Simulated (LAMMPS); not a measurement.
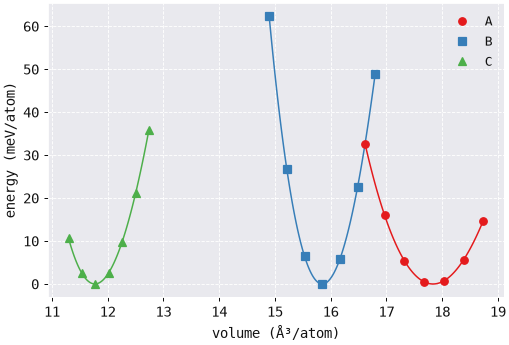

The figure shows the energy against volume, with one curve for each element, for Fe, Ti and W (all in space group Im-3m (No. 229)). The labels are replaced by letters.

Method: interatomic potential or force field; energies at scaled volumes of the given cell, shape and fractions fixed unless a setting frees them, counted from the fit's minimum, third-order Birch-Murnaghan fit (LAMMPS 22 Jul 2025 update 4).

- method: EAM
- potentials: Zhou04_create_eam

Which letter stands for which compound?

Answer. A: Ti; B: W; C: Fe.

Timing: 3 timed runs behind this took 0.1 to 0.14 s of wall time each, on one thread of Arm Neoverse V1 or Arm Neoverse V2. The hosts were shared with other jobs, which can slow a run.
